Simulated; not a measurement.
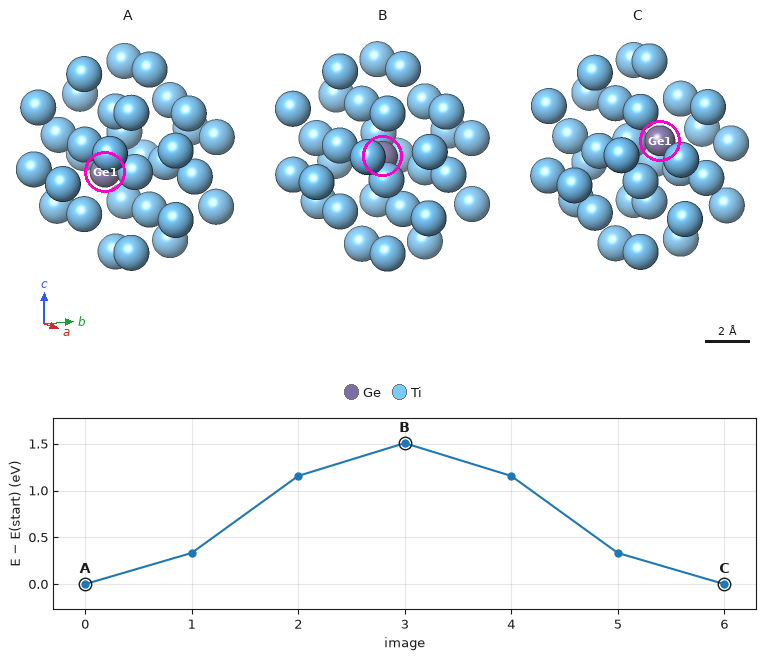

A search for the minimum-energy path of a defect cell of composition Ti$_{14}$Ge (15 atoms in the cell) by the nudged elastic band. Images are numbered from 0 (start) to 6 (end). Frames A to C are images 0, 3, 6. Style: spheres-only. Shown: the atoms within 5.0 Å of the middle of the path, slightly off an axis. The moving atom is ringed, with any periodic copies.

Theory: DFT PBE, scalar-relativistic, plane waves, PAW. Settings: plane-wave cutoff 420 eV; k-point mesh 4 × 4 × 4; Gaussian smearing 0.1 eV; 5 movable images; climbing image.

### What happens along the path, and what is the barrier?

The Ge atom travels furthest, 2.76 Å from end to end, along [1 1 1], on a straight line. At the highest image its nearest neighbour (Ti) is 2.60 Å away, against 2.75 Å at the start, and the surrounding atoms stand up to 0.24 Å off the mean of their end positions. The two ends have the same energy, and the highest point, image 3, lies 1.51 eV above the start. The band converged in 6 iterations. The largest component of the band force went from 2.3 to 0.017 eV/Å. The climbing image converged on the top of the path. Its curvatures weren't checked.

Limits of the set-up: the periodic images lie only 6.5 Å apart, so the values are limited by the cell's size.

The run took 19 min on 4 threads of Intel(R) Xeon(R) Platinum 8488C (Sapphire Rapids) (shared host), peak memory 4 GiB.
